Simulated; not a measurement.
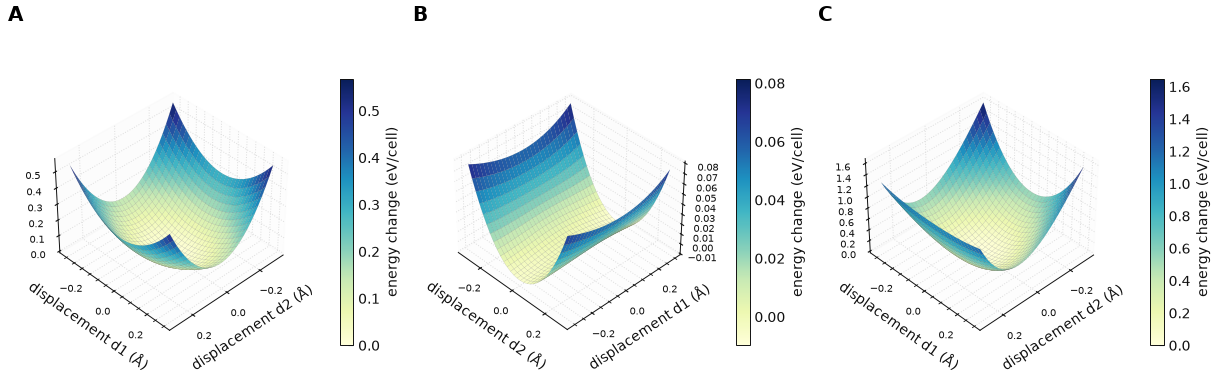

Each panel shows the map of the energy change over displacement d2 and displacement d1 for one of these solids: CuAu, P4/mmm (No. 123), 14.4 Å³/atom, moved atom 2, direction 1 [1.0, 0.0, 0.0], direction 2 [0.0, 0.0, 1.0]; InGaN₂, P3m1 (No. 156), 13.4 Å³/atom, moved atom 3, direction 1 [1.0, 0.0, 0.0], direction 2 [0.0, 0.0, 1.0]; Sb, P6_3/mmc (No. 194), 26.2 Å³/atom, moved atom 1, direction 1 [0.0, 1.0, 0.0], direction 2 [0.0, 0.0, 1.0].

Method: one atom of a crystal moved over a plane, all else fixed, by plane-wave density functional theory with PAW datasets, free energies less that of the undisturbed cell, pressure positive in compression. Level: PBEsol, no spin polarisation.

### Match the panels to the solids.

A is CuAu (energy change from 0.0000 eV/cell to 0.5682 eV/cell); B is Sb (energy change from −0.0098 eV/cell to 0.0815 eV/cell); C is InGaN₂ (energy change from 0.00 eV/cell to 1.65 eV/cell).

For CuAu, limits of the calculation: reference crystal is not relaxed.

For Sb, limits of the calculation: reference crystal is not relaxed.

Timing: 38 of the runs behind this (PBEsol single point; inputs of 2 to 4 atoms) took 6.6 to 95 s of wall time each (median 26 s), on 1 to 2 threads of various Arm Neoverse and Intel Xeon processors. The hosts were shared with other jobs. The program was a development build.
